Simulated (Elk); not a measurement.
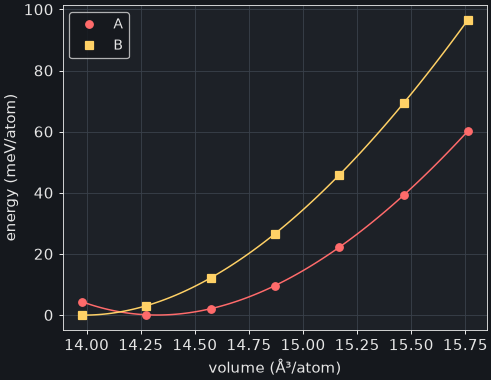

The figure compares two calculations of the energy against volume, each curve from its own zero. The first is for TiS, space group P-6m2 (No. 187).

The cell holds 2 atoms.

Computed with Elk 11.2.3 (patched build): all-electron LAPW DFT, no spin polarisation; energies at scaled volumes of the given cell, shape and fractions fixed, counted from the fit's minimum, third-order Birch-Murnaghan fit. Level: LDA.

```json
{"setting": "k mesh", "value": "9×9×8"}
{"setting": "occupations", "value": "Fermi–Dirac"}
{"setting": "smearing width", "value": "0.05 eV"}
{"setting": "potentials", "value": "APW+lo converged"}
{"setting": "program settings", "value": "rgkmax 10"}
```

In the second, the level changes from LDA to PBEsol.

Which of A and B is the second calculation, and what did the change do?

Answer. A. The equilibrium volume rises from 13.99 to 14.32 Å³/atom (+2.4 %) and the bulk modulus falls from 171 to 159 GPa (−7.0 %).

For LDA, limits of the calculation: the fit and the printed pressures may not fully agree, or the minimum may lie near the end of the range; the atomic fractions, and in a volume scan the shape, are frozen while scaling, which makes layered, chain and framework solids too stiff.

For PBEsol, limits of the calculation: the atomic fractions, and in a volume scan the shape, are frozen while scaling, which makes layered, chain and framework solids too stiff.

V0 and the bulk modulus come from third-order Birch–Murnaghan fits.

Wall-clock times with 2 atoms in the input: LDA equation of state, 25 min; PBEsol equation of state, 34 min. They ran on 2 threads of Arm Neoverse V1. Launch command: `OMP_NUM_THREADS=2 elk`. The times give a sense of scale, and aren't a controlled comparison. The hosts were shared, so the times are rough.
